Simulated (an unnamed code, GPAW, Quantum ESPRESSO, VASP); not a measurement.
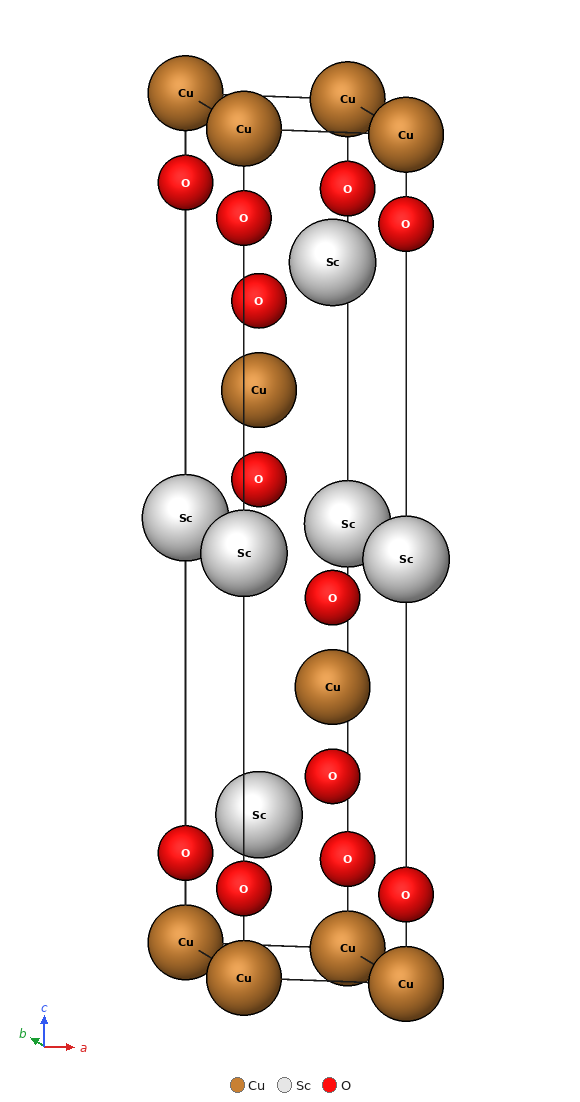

ScCuO₂, delafossite (3R) type, space group R-3m (No. 166), a = 3.216 Å, b = 3.216 Å, c = 17.089 Å, α = 90.00°, β = 90.00°, γ = 120.00° (12.75 Å³/atom). View slightly off an axis, drawn as a spheres-only model. The lines enclose the conventional unit cell; boundary atoms appear with their images. The cell is a structure as deposited in the Crystallography Open Database.

The cell was scaled uniformly, at fixed shape and fractional positions, in four programs or potential sets. Alike in all runs: functional PBE; k mesh 10 × 10 × 10 on the run's cell of 4 atoms; occupations fermi-dirac, width 0.05 eV; no spin polarisation; no spin-orbit coupling.

Energies from Quantum ESPRESSO (SSSP 1.3 efficiency):

```tsv
volume (Å³/atom)	E − E(lowest point) (meV/atom)
11.986	44.40
12.241	24.62
12.497	11.03
12.752	3.01
13.007	0.00
13.262	1.52
13.517	7.11
```

Question: Fit a third-order Birch-Murnaghan equation of state to these points.

Answer: V0 = 13.04 Å³/atom, B0 = 143 GPa and B0′ = 4.3. V0 lies 2.3 % above the volume of the cell as given.

The same fit in all programs:

| program | V0 (Å³/atom) | B0 (GPa) | B0′ |
| --- | --- | --- | --- |
| Quantum ESPRESSO (SSSP 1.3 efficiency) | 13.04 | 143 | 4.3 |
| unnamed-code LAPW (all-electron) | ? | ? | ? |
| VASP (PBE potentials, release 64 Cu, Sc_sv, O) | 13.10 | 142 | 4.3 |
| GPAW (PAW data 1.2.1) | 13.09 | 143 | 4.3 |

Question: Estimate the row of unnamed-code LAPW (all-electron).

Answer: V0 = 13.00 Å³/atom, B0 = 143 GPa and B0′ = 4.3. The other rows span 13.04 to 13.10 Å³/atom and 142 to 143 GPa.

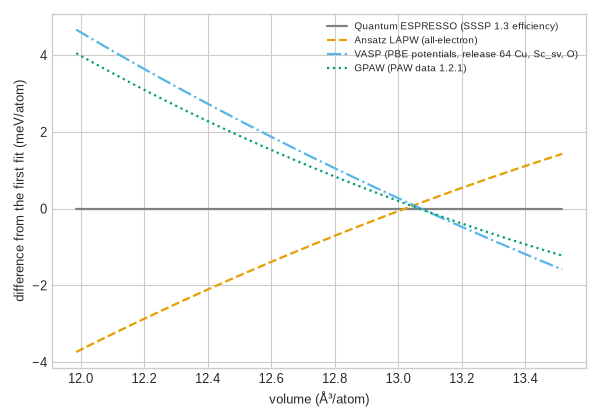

Each fitted curve, counted from its own minimum, less that of Quantum ESPRESSO (SSSP 1.3 efficiency). With one functional throughout, the spread comes from potentials, basis sets and numerical settings; B0′ is uncertain by a few tenths over so narrow a range.

Caveat: the cell was scaled at fixed shape and fractional positions, which overstates the stiffness of a crystal with free parameters, most of all of layers and chains.

Run times:

- Quantum ESPRESSO: started by `OMP_NUM_THREADS=1 mpirun -n 2 pw.x -nk 2 -in pw.in > pw.out`.
- unnamed code: 7.5 min of wall time on 2 threads of an Intel Xeon Platinum 8259CL (Skylake/Cascade Lake).
- VASP: started by `mpirun -np 1 vasp_std > vasp.out`.
- GPAW: started by `OMP_NUM_THREADS=1 python run.py`.

A single run on a host shared with other jobs, which can slow it, covers the whole scan over volumes. The unnamed code was a development build. Quantum ESPRESSO was version 7.5.
